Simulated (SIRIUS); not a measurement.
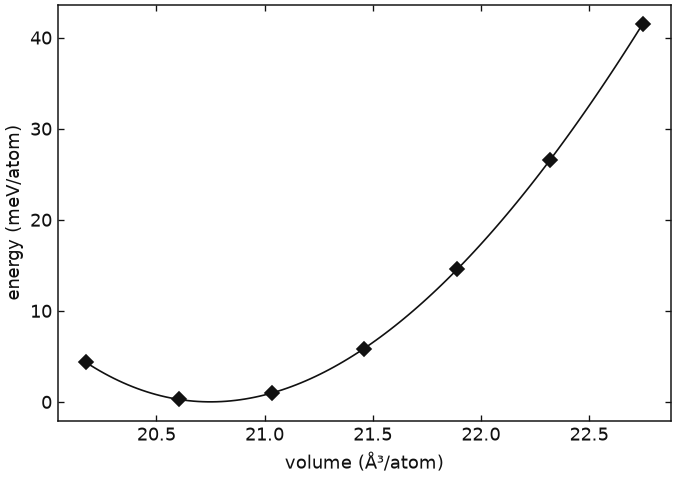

The picture above shows the energy against volume for Ga₂AsP, space group R3m (No. 160).

Cell as given: a = 6.807 Å, b = 6.807 Å, c = 6.807 Å, α = 33.56°, β = 33.56°, γ = 33.56°; 4 atoms.

How it was computed, with SIRIUS 7.12.0: all-electron LAPW DFT, no spin polarisation; energies at scaled volumes of the given cell, shape and fractions fixed, counted from the fit's minimum, third-order Birch-Murnaghan fit. Level: LDA.

- k mesh: 8×8×8
- occupations: Fermi–Dirac
- smearing width: 0.05 eV
- potentials: all electron FP LAPW
- program settings: basis apw+lo standard, gk cutoff 3.84 1/bohr, pw cutoff 20 1/bohr

The numbers behind the figure:

```
volume (Å³/atom)  energy (meV/atom)
           20.17               4.34
           20.60               0.27
           21.03               0.98
           21.46               5.83
           21.89              14.57
           22.32              26.57
           22.75              41.53
```

Caveats: the atomic fractions, and in a volume scan the shape, are frozen while scaling, which makes layered, chain and framework solids too stiff.

Cost: the LDA equation of state behind this (4 atoms in its input) took 42 min (wall time) on 2 threads of Arm Neoverse V1. The host was shared with other jobs, which can slow a run.
